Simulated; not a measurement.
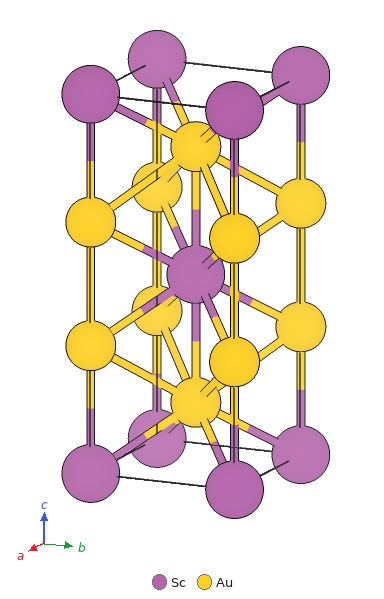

Structure drawing (ball-and-stick), viewed slightly off an axis. The edges of the conventional unit cell are marked. Cell: a = 3.57 Å, b = 3.57 Å, c = 8.81 Å, α = 90.00°, β = 90.00°, γ = 90.00°.

It derives from a structure listed in the Materials Project. Earlier steps of the study may have refined or changed the cell and positions. It was the input of a calculation with the program.

### What is this?

It has the composition ScAu₂. The lattice is body-centred tetragonal and the space group I4/mmm (No. 139). Counting shared atoms by their share gives 2 Sc, 4 Au, or 6 atoms. Around each Sc lie ten Au at about 2.9 to 3.0 Å. The coordination shell of Au holds five Sc and five Au (about 2.9 to 3.0 Å to Sc, 2.9 to 3.0 Å to Au). The bonds build a three-dimensional framework.

Calculation details: DFT PBE, scalar-relativistic, plane waves, PAW; a kinetic-energy cutoff of 420 eV, k-points about 0.16 Å⁻¹ apart, Gaussian smearing of 0.1 eV, no spin polarisation.

### Is the electronic structure metallic or gapped?

A metal: bands cross the Fermi level.

### Predict the Bader charges.

Sc +1.62 e; Au -0.81 e.

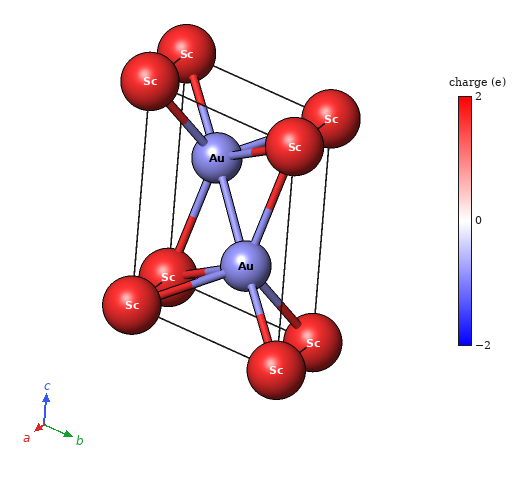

The atoms coloured by those charges. The run's cell of 3 atoms is drawn in a reduced setting, so axes and origin can differ from the first picture.

### Does this geometry sit at a stationary point of the energy?

Yes. All forces vanish to within 0.01 eV/Å. The pressure is 0.0 GPa, close to zero.

The PBE single point behind this (3 atoms in its input) needed 96 s (wall time) on one thread of Intel Xeon Platinum 8375C (Ice Lake). Launch command: `dft run input.yaml --threads 1 --pin off --max-ram 2560MiB --backend cpu --events-out ev --progress --plain --runs-dir out`. The host was shared, so the time is rough. The program was a development build.
